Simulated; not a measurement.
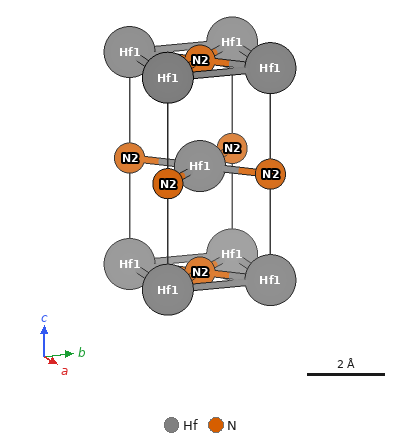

The structure (ball-and-stick view of the cell 2 times as large as that of the calculation, set on its symmetry axes, seen slightly off an axis; atoms are numbered from 1 in the order of the input). An atom can appear more than once, as a periodic image.

## Single-point calculation, with input and output: HfN

The run: single-point calculation of HfN (I4/mmm, 2 atoms in the cell). Method and program: DFT PBEsol, scalar-relativistic, plane waves, PAW, no spin polarisation.

The structure derives from an entry of the Crystallography Open Database. It belongs to a series of runs on one base structure; here: ratio of the length along z to the lengths across it x 1.414, volume and fractional coordinates fixed. Figures and captions count atoms from 1; the log counts them from 0 in places.

**The input**
```yaml
crystal:
  lattice:
    - [0.0, 2.01264152, 2.8458751093]
    - [2.01264152, 0.0, 2.8458751093]
    - [2.01264152, 2.01264152, 0.0]
  atoms:
    - { symbol: Hf, position: [0.0, 0.0, 0.0] }
    - { symbol: "N", position: [0.5, 0.5, 0.5] }
basis:
  ecutwfc: 420
kpoints:
  mp_grid: { grid: [20, 20, 20] }
hamiltonian:
  xc: pbesol
scf:
  occupations: { method: gaussian, width: 0.15 }
output:
  forces: true
  stress: true
  eigenvalues: true
  write_density: true
  write_potential: true
  elf: true
  volumetric_format: npy
```

Command:
```bash
dft run input.yaml --threads 1 --pin off --max-ram 2560MiB --backend cpu --events-out ev --progress --plain --runs-dir out
```

**Log**
```
Engine: dft, aarch64-unknown-linux-gnu
Pseudopotentials: kind: paw
Pseudopotential: Hf, paw, valence charge 26, recommended cutoff 420 eV (normal), Hf.paw
Pseudopotential: N, paw, valence charge 5, recommended cutoff 420 eV (normal), N.paw
Functional definition: PBEsol
  exchange = pbesol_x
  correlation = pbesol_c
Crystal: 2 atoms, lattice volume = 23.056 Å³
Basis set: ecut = 420 eV, 445 PW (Γ), exchange–correlation on 48×48×40 points (8 copies of the dense FFT grid, shifted against one another)
Bands: 20, of which v1, the nominal top of the filled ones, is band 16 counted from 1 (15 counted from 0)
Symmetry: 16 space group operations
Space group: I4/mmm (ITA 139), of the structure as read, at distance tolerance 2.8e-5 Å
k-points: 641 of 8000
Non-local potential: Hf, projectors of the file, l = 0: 3, l = 1: 2, l = 2: 2, l = 3: 3
Non-local potential: N, projectors of the file, l = 0: 2, l = 1: 2, l = 2: 1
PAW form: soft (Blöchl's): semilocal exchange-correlation on the pseudo side does not see the compensation charge
PAW frozen core: Hf, regenerated for the run's functional, and the local potential with it (the file was generated under x = pbe(κ = 0.804, μ = 0.2195149727645171), c = pbe(β = 0.06672455060314922))
PAW frozen core: N, regenerated for the run's functional, and the local potential with it (the file was generated under x = pbe(κ = 0.804, μ = 0.2195149727645171), c = pbe(β = 0.06672455060314922))
PAW one-centre angular grid: Hf, 590 points (default); XC on 64 Gauss nodes
PAW one-centre angular grid: N, 110 points (default); XC on 64 Gauss nodes
Initial density: superposition of atomic densities (neutral atoms: chi_scale 0, normalization atom), corrected by the library's trained network
Initial wavefunctions: pseudopotential atomic-orbital guess
Functional: x = pbesol(κ = 0.804, μ = 0.12345679012345678), c = pbesol(β = 0.046)
SCF iter   1: F=—  HF=-15978.295315 eV  |F-HF|=—  |Δ(HF+E_count)|=         —  Δρ=7.83e-3  dr2=7.90e-3  ethr=1.77e-3  ⟨swp⟩=4.9  Hψ=53040  notcnv=0
preconditioner: auto → Kerker (q_TF=auto, 2.866 Å⁻¹)  [metal: Δε(μ)=0.005 eV  Ē_g=18.870 eV  σ=0.150 eV  W_gap=0.02  n_scr=10 (ndim 8)  ℏωp=41.6 eV  f_vac=0.000  D(μ)=0.65/eV (n_scr^D=2)]
SCF iter   2: F=—  HF=-15978.295007 eV  |F-HF|=—  |Δ(HF+E_count)|=   3.08e-4  Δρ=3.46e-3  dr2=1.36e-3  ethr=2.55e-5  ⟨swp⟩=1.7  Hψ=19247  notcnv=0
SCF iter   3: F=—  HF=-15978.295570 eV  |F-HF|=—  |Δ(HF+E_count)|=   5.63e-4  Δρ=1.03e-3  dr2=1.77e-4  ethr=4.40e-6  ⟨swp⟩=2.5  Hψ=22606  notcnv=0
SCF iter   4: F=—  HF=-15978.295595 eV  |F-HF|=—  |Δ(HF+E_count)|=   2.48e-5  Δρ=3.16e-4  dr2=2.19e-5  ethr=5.72e-7  ⟨swp⟩=2.0  Hψ=22448  notcnv=0
SCF iter   5: F=—  HF=-15978.295587 eV  |F-HF|=—  |Δ(HF+E_count)|=   8.28e-6  Δρ=1.22e-4  dr2=3.75e-6  ethr=7.07e-8  ⟨swp⟩=2.0  Hψ=22009  notcnv=0
SCF iter   6: F=—  HF=-15978.295584 eV  |F-HF|=—  |Δ(HF+E_count)|=   3.06e-6  Δρ=4.14e-5  dr2=4.36e-7  ethr=1.21e-8  ⟨swp⟩=2.4  Hψ=22715  notcnv=0
SCF iter   7: F=-15978.295584 eV  HF=-15978.295584 eV  |F-HF|=1.79e-8  |Δ(HF+E_count)|=   4.71e-8  Δρ=1.19e-5  dr2=3.94e-8  ethr=3.23e-10  ⟨swp⟩=10.9  Hψ=95832  notcnv=0
SCF 1 converged in 7 iterations: F = -15978.295584 eV  dr2 = 3.94e-8
  Residual-converged pass: ⟨swp⟩=1.0  Hψ=15401  notcnv=0  max |occ|·‖R‖ = 7.1e-9 eV (tolerance 1.0e-8 eV)  dr2=3.94e-8  dr2_onsite=1.47e-8  max |Δocc| = 1.5e-10
  greatest PAW one-centre occupation: 0.998 electrons in one spin orbital (limit 2), on the Hf atom at site 0 (counted from 0), in its partial waves of l = 3
SCF converged after 7 iterations
Free energy (F): -15978.295584 eV
Harris-Foulkes:  -15978.295584 eV  (|F-HF|=1.79e-8)
Internal energy: -15978.288308 eV  (E = F + TS)
E sigma→0 (E₀):  -15978.291946 eV
Entropy (-TS):   -0.007276 eV (-3.638 meV/atom)
Fermi energy:    23.258552 eV
--- Per-component energies (eV) ---
  E_band       = 181.500600
  E_kinetic    = 570.459799
  E_local      = -4989.990032  (includes V_loc(G=0)·N_el)
  E_nonlocal   = -1189.154757
  E_hartree    = 2373.463238
  E_xc         = -362.386817
  E_vxc        = -348.797867  (∫ρ·V_xc dr)
  E_paw        = -6934.002171  (= ΣΔE_a)
  E_vpaw       = 1392.064491  (= ΣTr[D̂ρ^β])
  E_aug_tail   = 0.000096  (compensation charges beyond the density's cutoff)
  E_ewald      = -5447.956855
  E_core_change = 1.279190  (= ΣΔE_core)
  E_smearing   = -0.007276  (= −TS)
  E_closure    = 0.000000  (closes the sum)
  Σ components = -15978.295584   (vs F -15978.295584, Δ=0.00e0)
--- Forces (eV/Å), atoms counted from 1 ---
  atom   1  Hf     0.00000000     0.00000000     0.00000000
  atom   2  N      0.00000000     0.00000000    -0.00000000
  max |Σ_I F_I| component: 9.47e-30 eV/Å
--- Stress (GPa, compression-positive) ---
       98.863540       0.000000       0.000000
        0.000000      98.863540       0.000000
        0.000000       0.000000     -14.263790
  P = ⅓ Tr σ = 61.1544 GPa (611.544 kbar)
--- Band table (eV; the first three rows and the last of 641) ---
  k-point 0: bands = ["-38.7407", "-7.5129", "-7.0944", "-7.0944", "5.7690", "11.3443", "11.3865", "11.3865", "11.4556", "11.5555", "11.5791", "11.5791", "19.8980", "19.9926", "20.9060", "21.3412", "21.3412", "25.3593", "25.3593", "27.9329"]
  k-point 1: bands = ["-38.7382", "-7.5150", "-7.1406", "-7.0894", "5.8481", "11.3465", "11.3871", "11.3897", "11.4570", "11.5547", "11.5751", "11.5795", "19.4889", "20.3889", "20.5379", "21.1258", "21.6745", "25.3767", "25.4065", "28.2258"]
  k-point 2: bands = ["-38.7307", "-7.5220", "-7.2712", "-7.0752", "6.0772", "11.3528", "11.3898", "11.3990", "11.4611", "11.5522", "11.5639", "11.5811", "19.0053", "19.9346", "20.5781", "20.8431", "22.1997", "25.4412", "25.5446", "29.0049"]
  k-point 640: bands = ["-38.7156", "-7.9978", "-7.1669", "-7.1669", "6.3361", "11.4000", "11.4000", "11.4096", "11.4896", "11.5409", "11.5492", "11.5492", "16.9048", "19.9244", "21.1336", "21.1336", "28.3441", "28.6125", "28.6125", "28.8776"]
```

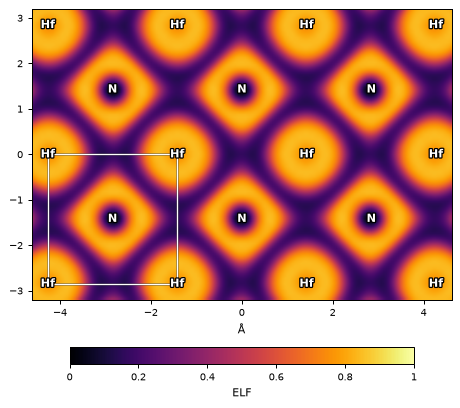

ELF on the (001) plane of the conventional cell. Hf–N (2.01 Å): the ELF peaks at about 0.80 in the valence shell of N, 0.6 Å from its nucleus, and drops to about 0.20 between the two atoms (a polar contact without a shared pair, in a metal). Hf–Hf (2.85 Å): the ELF is about 0.15 at the midpoint; no shared electron pair. The strong features right at Hf lie inside the PAW spheres (semicore, d or f shells) and say nothing about bonding. In a PAW calculation such maps are meaningful between the atoms, not at the nuclei.

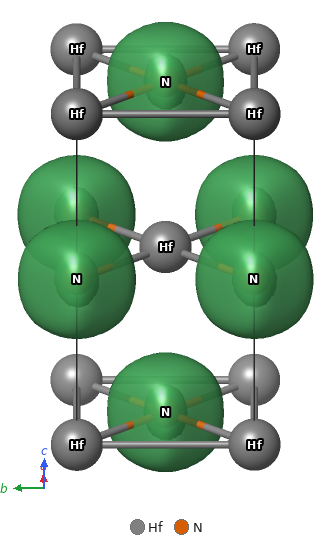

Isosurface of the electron localisation function at 0.6 (green), seen at an oblique angle. Core shells and regions of very low density are left out. Sticks mark near contacts. The outline is the cell set on symmetry axes. Along the contacts the grid gives the following. Hf–N (2.01 Å): the ELF peaks at about 0.80 in the valence shell of N, 0.6 Å from its nucleus, and drops to about 0.20 between the two atoms (a polar contact without a shared pair, in a metal). Hf–Hf (2.85 Å): the ELF is about 0.15 at the midpoint; no localised pair between them.

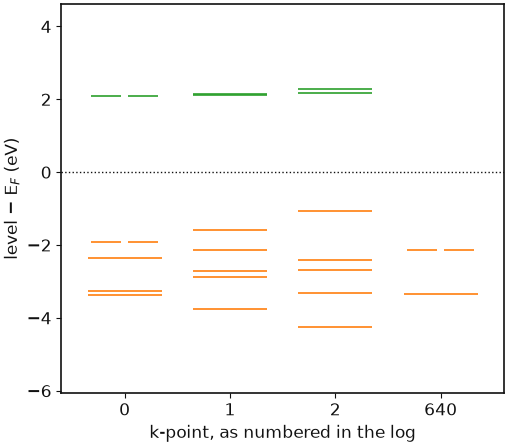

Kohn–Sham levels near the Fermi level (dotted) at the few k-points that the log prints; levels within 0.02 eV of each other stand side by side. The system is metallic on the full mesh.

**Summary**

```csv
quantity,value
outcome,converged
space group (tolerance 0.01 Å),I4/mmm (139)
electrons treated,31
free energy,−15978.2956 eV
Fermi energy,23.259 eV
gap on the k-point mesh,none (metallic)
pressure,61.15 GPa
largest force (length of the vector),under 0.001 eV/Å
hardware,"1 thread of Arm Neoverse V1, 24 GiB of memory available, shared host"
wall time,23 s
peak memory,0.5 GiB
```

Spin–orbit coupling is left out, which matters for Hf. The cell holds an odd number of electrons but the run has no spin polarisation.
